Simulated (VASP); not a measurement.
**Dielectric calculation, with input and output: Cu3N**

The run: dielectric calculation of Cu3N (Pm-3m, 4 atoms in the cell). Method and program: Kohn-Sham DFT of a periodic cell, PBEsol, VASP PAW PBE potentials, recommended, no spin polarisation (VASP 6.6.1).

The structure derives from an entry of the Crystallography Open Database. It belongs to a series of runs on one base structure; here: grid = ENCUT=600 k=7x7x7 EDIFF=1e-08 PREC=Accurate LREAL=False SIGMA=0.01.

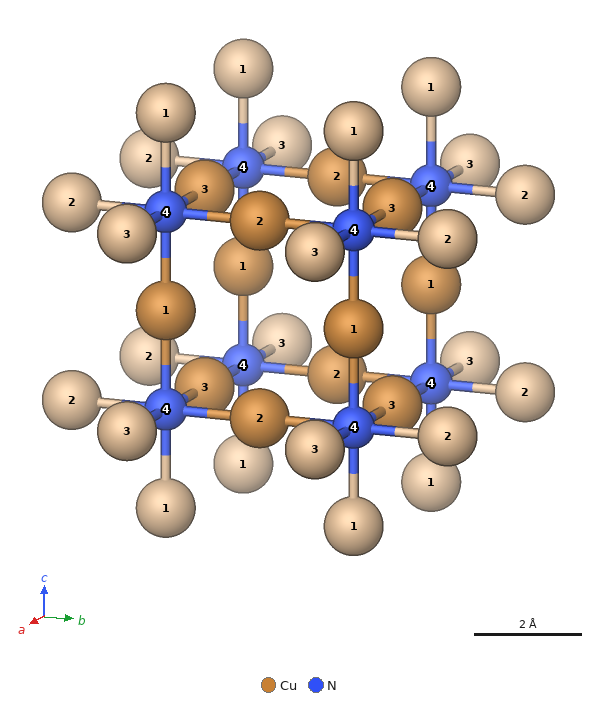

Fig. 1: The structure as given in the input (ball-and-stick view of the cell of the calculation, seen slightly off an axis; neighbours outside the cell are drawn fainter; atoms are numbered from 1 in the order of the input). Near neighbours in the crystal (not all of them lie inside the picture): Cu has 2 N at 1.90 Å; N has 6 Cu at 1.90 Å.

## INCAR
```
ALGO = Normal
EDIFF = 1E-8
ENCUT = 600
GGA = PS
ISIF = 2
ISMEAR = 0
LASPH = T
LCHARG = F
LEPSILON = T
LREAL = F
LWAVE = F
NELM = 100
PREC = Accurate
SIGMA = 0.01
```

## KPOINTS
```
k-points
0
Gamma
  7 7 7
```

## POSCAR
```
Cu3N
1.0
    3.8070000000      0.0000000000      0.0000000000
    0.0000000000      3.8070000000      0.0000000000
    0.0000000000      0.0000000000      3.8070000000
Cu N
3 1
Direct
    0.0000000000      0.0000000000      0.5000000000
    0.0000000000      0.5000000000      0.0000000000
    0.5000000000      0.0000000000      0.0000000000
    0.0000000000      0.0000000000      0.0000000000
```

Run as:
```bash
cat potpaw_PBE.64/Cu/POTCAR potpaw_PBE.64/N/POTCAR > POTCAR
mpirun -np 1 vasp_std > vasp.out
```

## OSZICAR
```
N       E                     dE             d eps       ncg     rms          rms(c)
DAV:   1     0.300920651940E+03    0.30092E+03   -0.19676E+04   920   0.293E+03
DAV:   2     0.120039655055E+02   -0.28892E+03   -0.28219E+03   920   0.429E+02
DAV:   3    -0.237574279637E+02   -0.35761E+02   -0.34882E+02  1339   0.184E+02
DAV:   4    -0.252560125483E+02   -0.14986E+01   -0.14912E+01  1356   0.406E+01
DAV:   5    -0.252729798303E+02   -0.16967E-01   -0.16964E-01  1383   0.444E+00    0.164E+01
DAV:   6    -0.231082337721E+02    0.21647E+01   -0.57383E+01  1220   0.170E+02    0.107E+01
DAV:   7    -0.204227541349E+02    0.26855E+01   -0.12551E+01  1090   0.922E+01    0.270E+00
DAV:   8    -0.204608542085E+02   -0.38100E-01   -0.10715E+00  1300   0.847E+00    0.146E+00
DAV:   9    -0.204318787854E+02    0.28975E-01   -0.59100E-02  1218   0.360E+00    0.451E-01
DAV:  10    -0.204293191537E+02    0.25596E-02   -0.23410E-02  1171   0.305E+00    0.151E-01
[... 144 further cycles ...]
RMM:   9    -0.159398290708E+01    0.34624E-03   -0.92558E-05  2596   0.969E-02    0.541E-03
RMM:  10    -0.159400774333E+01   -0.24836E-04   -0.29501E-05  2767   0.352E-02    0.349E-03
RMM:  11    -0.159401628892E+01   -0.85456E-05   -0.60657E-06  2780   0.105E-02    0.215E-03
RMM:  12    -0.159400636363E+01    0.99253E-05   -0.11520E-06  2979   0.476E-03    0.944E-04
RMM:  13    -0.159401841464E+01   -0.12051E-04   -0.10490E-07  2816   0.187E-03    0.555E-04
RMM:  14    -0.159402631710E+01   -0.79025E-05   -0.38509E-07  2929   0.205E-03    0.523E-05
RMM:  15    -0.159402876333E+01   -0.24462E-05   -0.83484E-08  2871   0.636E-04    0.680E-05
RMM:  16    -0.159402899946E+01   -0.23613E-06   -0.22209E-08  2114   0.185E-04    0.584E-05
RMM:  17    -0.159402866461E+01    0.33485E-06    0.36600E-08  2609   0.234E-04    0.106E-05
RMM:  18    -0.159402878668E+01   -0.12207E-06    0.15422E-08  1493   0.882E-05    0.526E-06
```

## Parts of OUTCAR
```
EDIFF = 1E-8
   ENCUT = 600
   GGA = PS
   ISIF = 2
   ISMEAR = 0
   LASPH = T
   LEPSILON = T
   LREAL = F
   NELM = 100
   PREC = Accurate

 Found     20 irreducible k-points:

 Following reciprocal coordinates:
            Coordinates               Weight
  0.000000  0.000000  0.000000      1.000000
  0.142857  0.000000  0.000000      6.000000
  0.285714  0.000000  0.000000      6.000000
  0.428571  0.000000  0.000000      6.000000
  0.142857  0.142857  0.000000     12.000000
  0.285714  0.142857  0.000000     24.000000
   k-points           NKPTS =     20   k-points in BZ     NKDIM =     20   number of bands    NBANDS=     23
   number of dos      NEDOS =    301   number of ions     NIONS =      4
   total plane-waves  NPLWV =  27000
   dimension x,y,z NGX =    30 NGY =   30 NGZ =   30
   dimension x,y,z NGXF=    60 NGYF=   60 NGZF=   60
   ions per type =               3   1
   NGX,Y,Z   is equivalent  to a cutoff of  13.10, 13.10, 13.10 a.u.
   NGXF,Y,Z  is equivalent  to a cutoff of  26.20, 26.20, 26.20 a.u.
 SYSTEM =  unknown system
   PREC   = accura    normal or accurate (medium, high low for compatibility)
   ISTART =      0    job   : 0-new  1-cont  2-samecut
   ICHARG =      2    charge: 1-file 2-atom 10-const
   ISPIN  =      1    spin polarized calculation?
   LNONCOLLINEAR =      F non collinear calculations
   LSORBIT =      F    spin-orbit coupling
   LASPH  =      T    aspherical Exc in radial PAW
   ENCUT  =  600.0 eV  44.10 Ry    6.64 a.u.   7.60  7.60  7.60*2*pi/ulx,y,z
   NELM   =    100;   NELMIN=  2; NELMDL= -5     # of ELM steps
   EDIFF  = 0.1E-07   stopping-criterion for ELM
   LREAL  =      F    real-space projection
   EDIFFG = 0.1E-06   stopping-criterion for IOM
   NSW    =      0    number of steps for IOM
   IBRION =     -1    ionic relax: 0-MD 1-quasi-New 2-CG
   NFREE  =      0    steps in history (QN), initial steepest desc. (CG)
   ISIF   =      2    stress and relaxation
   ISYM   =      2    0-nonsym 1-usesym 2-fastsym
   POTIM  = 0.5000    time-step for ionic-motion
   TEBEG  =    0.0;   TEEND  =   0.0 temperature during run
   PSTRESS=    0.0 pullay stress
   NELECT =      38.0000    total number of electrons
   NUPDOWN=      -1.0000    fix difference up-down
   EMIN   =  10.00;   EMAX   =-10.00  energy-range for DOS
   EFERMI =   0.00;   METHOD = LEGACY
   ISMEAR =     0;   SIGMA  =   0.01  broadening in eV -4-tet -1-fermi 0-gaus
   EFERMI_NEDOS =   21; number of points for ismear=-14 and -15
   IALGO  =     38    algorithm
   IMIX   =      4    mixing-type and parameters
     AMIX     =   0.40;   BMIX     =  1.00
     AMIX_MAG =   1.60;   BMIX_MAG =  1.00
  volume/ion in A,a.u.               =      13.79        93.09
  Fermi-wavevector in a.u.,A,eV,Ry     =   1.445728  2.732029 28.437924  2.090128
  Thomas-Fermi vector in A             =   2.563877
   LORBIT       =      0    0 simple, 1 ext, 2 COOP (PROOUT), +10 PAW based schemes
   GGA     = PS    functional components
   LHFCALC =     F    Hartree Fock is set to
   AEXX    =    0.0000 exact exchange contribution
   IVDW    =     0    specifies the selected vdW correction
   LEPSILON=     T    determine dielectric tensor
   LRPA    =     F    only Hartree local field effects (RPA)
 non-spin polarized calculation
 Gauss-broadening in eV      SIGMA  =   0.01
  energy-cutoff  :      600.00
  volume of cell :       55.18
 maximum number of plane-waves:      1850
   NGX = 15   NGY = 15   NGZ = 15

--------------------------------------- Ionic step        1  -------------------------------------------

 number of electron      37.9999955 magnetization

 E-fermi :   4.6339     XC(G=0): -11.0276     alpha+bet :-10.1950

 val. band max:        4.5542108596   @ k =   0.4286   0.4286   0.4286
 cond. band min:       5.5066208775   @ k =   0.4286   0.4286   0.0000
 fundamental gap:      0.9524100179
 Fermi energy:         4.6339072961

 k-point     1 :       0.0000    0.0000    0.0000
  band No.  band energies     occupation
      1     -12.0483      2.00000
      2      -0.4917      2.00000
      3      -0.0334      2.00000
      4      -0.0334      2.00000
      5      -0.0334      2.00000
      6       0.9040      2.00000
      7       0.9040      2.00000
      8       0.9040      2.00000
      9       1.3294      2.00000
     10       1.3294      2.00000
     11       2.2113      2.00000
     12       2.2113      2.00000
     13       2.4486      2.00000
     14       2.4486      2.00000
     15       2.4486      2.00000
     16       2.9756      2.00000
     17       2.9756      2.00000
     18       2.9756      2.00000
     19       3.0172      2.00000
     20       5.8052      0.00000
     21      10.0792      0.00000
     22      10.0792      0.00000
     23      11.3864      0.00000

 k-point     2 :       0.1429    0.0000    0.0000
  band No.  band energies     occupation
      1     -11.9736      2.00000
      2      -0.9023      2.00000
      3      -0.2380      2.00000
      4      -0.2380      2.00000
      5      -0.1621      2.00000
      6       0.9249      2.00000
      7       1.1044      2.00000
      8       1.1044      2.00000
      9       1.3404      2.00000
     10       1.4148      2.00000
     11       2.2131      2.00000
     12       2.4268      2.00000
     13       2.4505      2.00000
     14       2.4505      2.00000
     15       2.4695      2.00000
     16       2.9666      2.00000
     17       2.9757      2.00000
     18       3.0334      2.00000
     19       3.0334      2.00000
     20       6.0290      0.00000
     21       9.2235      0.00000
     22      10.2036      0.00000
     23      11.4822      0.00000

 k-point     3 :       0.2857    0.0000    0.0000
  band No.  band energies     occupation
      1     -11.7958      2.00000
      2      -1.9667      2.00000
      3      -0.5431      2.00000
      4      -0.5431      2.00000
      5       0.2157      2.00000
      6       0.9744      2.00000
      7       1.3325      2.00000
      8       1.3758      2.00000
      9       1.3759      2.00000
     10       1.6386      2.00000
     11       2.2151      2.00000
     12       2.3755      2.00000
     13       2.4544      2.00000
     14       2.4544      2.00000
     15       2.5403      2.00000
     16       2.8246      2.00000
     17       2.9759      2.00000
     18       3.1969      2.00000
     19       3.1969      2.00000
     20       6.3635      0.00000
     21       8.3728      0.00000
     22      10.5974      0.00000
     23      11.7186      0.00000

 k-point     4 :       0.4286    0.0000    0.0000
  band No.  band energies     occupation
      1     -11.6415      2.00000
      2      -2.6693      2.00000
      3      -0.7246      2.00000
      4      -0.7246      2.00000
      5       0.7504      2.00000
      6       1.0169      2.00000
      7       1.2362      2.00000
      8       1.5082      2.00000
      9       1.5082      2.00000
     10       1.8864      2.00000
     11       2.2065      2.00000
     12       2.2987      2.00000
     13       2.3315      2.00000
     14       2.4565      2.00000
     15       2.4565      2.00000
     16       2.6541      2.00000
     17       2.9760      2.00000
     18       3.3609      2.00000
     19       3.3609      2.00000
     20       6.3864      0.00000
     21       8.1298      0.00000
     22      11.2875      0.00000
     23      11.9462      0.00000

 k-point     5 :       0.1429    0.1429    0.0000
  band No.  band energies     occupation
      1     -11.8987      2.00000
      2      -1.0101      2.00000
      3      -0.8844      2.00000
      4      -0.4018      2.00000
      5       0.0175      2.00000
      6       1.0213      2.00000
      7       1.1932      2.00000
      8       1.2072      2.00000
      9       1.3865      2.00000
     10       1.4595      2.00000
     11       2.3257      2.00000
     12       2.3685      2.00000
     13       2.4001      2.00000
     14       2.4852      2.00000
     15       2.4891      2.00000
     16       2.9067      2.00000
     17       2.9113      2.00000
     18       3.1615      2.00000
     19       3.2214      2.00000
     20       6.2670      0.00000
     21       9.3214      0.00000
     22       9.3840      0.00000
     23      11.5831      0.00000

 k-point     6 :       0.2857    0.1429    0.0000
  band No.  band energies     occupation
      1     -11.7203      2.00000
      2      -2.0005      2.00000
      3      -1.0996      2.00000
      4      -0.6714      2.00000
      5       0.3757      2.00000
      6       1.1081      2.00000
      7       1.3962      2.00000
      8       1.4081      2.00000
      9       1.4265      2.00000
     10       1.6630      2.00000
     11       2.2434      2.00000
     12       2.2872      2.00000
     13       2.3705      2.00000
     14       2.5142      2.00000
     15       2.5566      2.00000
     16       2.7860      2.00000
     17       2.8545      2.00000
     18       3.3700      2.00000
     19       3.4251      2.00000
     20       6.6720      0.00000
     21       8.3233      0.00000
     22       9.6780      0.00000
     23      11.8347      0.00000

 [... further k-points ...]

  FORCE on cell =-STRESS in cart. coord.  units (eV):
  Direction    XX          YY          ZZ          XY          YZ          ZX
  --------------------------------------------------------------------------------------
  -------------------------------------------------------------------------------------
  Total       -1.2580226     -1.2580226     -1.2580226      0.0000000      0.0000000     -0.0000000
  in kB      -36.5300601    -36.5300601    -36.5300601      0.0000000      0.0000000     -0.0000000
  external PRESSURE =     -36.5300601 kB  Pullay stress =       0.0000000 kB

 VOLUME and BASIS-vectors are now :
 -----------------------------------------------------------------------------
  energy-cutoff  :      600.00
  volume of cell :       55.18
      direct lattice vectors                 reciprocal lattice vectors
     3.807000000  0.000000000  0.000000000     0.262674022  0.000000000  0.000000000
     0.000000000  3.807000000  0.000000000     0.000000000  0.262674022  0.000000000
     0.000000000  0.000000000  3.807000000     0.000000000  0.000000000  0.262674022

 POSITION                                       TOTAL-FORCE (eV/Angst)
 -----------------------------------------------------------------------------------
      0.00000      0.00000      1.90350         0.000000      0.000000      0.000000
      0.00000      1.90350      0.00000         0.000000      0.000000      0.000000
      1.90350      0.00000      0.00000         0.000000      0.000000      0.000000
      0.00000      0.00000      0.00000         0.000000      0.000000      0.000000
 -----------------------------------------------------------------------------------
    total drift:                                0.000000      0.000000      0.000000

  FREE ENERGIE OF THE ION-ELECTRON SYSTEM (eV)
  ---------------------------------------------------
  free  energy   TOTEN  =       -20.4288932470 eV

  energy  without entropy=      -20.4288932470  energy(sigma->0) =      -20.42889325

 HEAD OF MICROSCOPIC STATIC DIELECTRIC TENSOR (INDEPENDENT PARTICLE, excluding Hartree and local field effects)
 ------------------------------------------------------
          11.818579     0.000000     0.000000
           0.000000    11.818579    -0.000000
           0.000000     0.000000    11.818579
 ------------------------------------------------------

 Free energy of the ion-electron system (eV)
  ---------------------------------------------------
  ---------------------------------------------------
  free energy    TOTEN  =        -1.59402867 eV

  energy without entropy =       -1.59402867

------------------------ aborting loop because EDIFF is reached ----------------------------------------

--------------------------------------- Ionic step        2  -------------------------------------------

------------------------ aborting loop because EDIFF is reached ----------------------------------------

--------------------------------------- Ionic step        3  -------------------------------------------

 Free energy of the ion-electron system (eV)
  ---------------------------------------------------
  ---------------------------------------------------
  free energy    TOTEN  =        -1.59402879 eV

  energy without entropy =       -1.59402879

------------------------ aborting loop because EDIFF is reached ----------------------------------------

 PIEZOELECTRIC TENSOR FIELD DIRECTION 3  (e Angst)
 -----------------------------------------------------------------------------
    -0.00330  0.00000  0.00000           (  0.00030  0.00000  0.00000)
     0.00000 -0.00330  0.00000           (  0.00000  0.00030  0.00000)
     0.00000  0.00000  0.01860           (  0.00000  0.00000  0.00017)

 PIEZOELECTRIC TENSOR FIELD DIRECTION 3  (C/m^2)
 -----------------------------------------------------------------------------
    -0.00096  0.00000  0.00000
     0.00000 -0.00096  0.00000
     0.00000  0.00000  0.00540

 MACROSCOPIC STATIC DIELECTRIC TENSOR (including local field effects in DFT)
 ------------------------------------------------------
          11.175126     0.000000    -0.000000
           0.000000    11.175126     0.000000
           0.000000     0.000000    11.175126
 ------------------------------------------------------

 PIEZOELECTRIC TENSOR (including local field effects)  for field in x, y, z        (e  Angst)
          XX          YY          ZZ          XY          YZ          ZX
  --------------------------------------------------------------------------------
  x     0.00000     0.00000     0.00000     0.00000     0.00000     0.00000
  y     0.00000     0.00000     0.00000     0.00000     0.00000     0.00000
  z     0.00000     0.00000     0.00000     0.00000     0.00000     0.00000

 PIEZOELECTRIC TENSOR (including local field effects)  for field in x, y, z        (C/m^2)
          XX          YY          ZZ          XY          YZ          ZX
  --------------------------------------------------------------------------------
  x     0.00000     0.00000     0.00000     0.00000     0.00000     0.00000
  y     0.00000     0.00000     0.00000     0.00000     0.00000     0.00000
  z     0.00000     0.00000     0.00000     0.00000     0.00000     0.00000

 BORN EFFECTIVE CHARGES (including local field effects) (in |e|, cummulative output)
 ---------------------------------------------------------------------------------
 ion    1
    1    -0.04438    -0.00000    -0.00000
    2    -0.00000    -0.04438     0.00000
    3     0.00000    -0.00000     1.31846
 ion    2
    1    -0.04438     0.00000    -0.00000
    2     0.00000     1.31846     0.00000
    3     0.00000    -0.00000    -0.04438
 ion    3
    1     1.31846     0.00000    -0.00000
    2     0.00000    -0.04438    -0.00000
    3    -0.00000     0.00000    -0.04438
 ion    4
    1    -1.22970     0.00000    -0.00000
    2     0.00000    -1.22970     0.00000
    3    -0.00000     0.00000    -1.22970
```

## CONTCAR
```
Cu3N
   1.00000000000000
     3.8069999999999999    0.0000000000000000    0.0000000000000000
     0.0000000000000000    3.8069999999999999    0.0000000000000000
     0.0000000000000000    0.0000000000000000    3.8069999999999999
  Cu              N
     3     1
Direct
     0.0000000000000000    0.0000000000000000    0.5000000000000000
     0.0000000000000000    0.5000000000000000    0.0000000000000000
     0.5000000000000000    0.0000000000000000    0.0000000000000000
     0.0000000000000000    0.0000000000000000    0.0000000000000000

  0.00000000E+00  0.00000000E+00  0.00000000E+00
  0.00000000E+00  0.00000000E+00  0.00000000E+00
  0.00000000E+00  0.00000000E+00  0.00000000E+00
  0.00000000E+00  0.00000000E+00  0.00000000E+00
```

## Summary

```csv
quantity,value
outcome,converged
space group (tolerance 0.01 Å),Pm-3m (221)
electrons treated,38
Fermi energy of the self-consistent step,4.634 eV
gap on the k-point mesh,0.95 eV
"ε∞ (xx, yy, zz)","11.18, 11.18, 11.18"
hardware,"1 thread of Intel Xeon (Granite Rapids), 192 GiB of memory available, shared host"
wall time,4.2 min
peak memory,0.3 GiB
```

## Remarks

Settings chosen away from the usual ones: grid = ENCUT=600 k=7x7x7 EDIFF=1e-08 PREC=Accurate LREAL=False SIGMA=0.01. The settings depart from the standard set-up of this series, which can bear on the numbers.
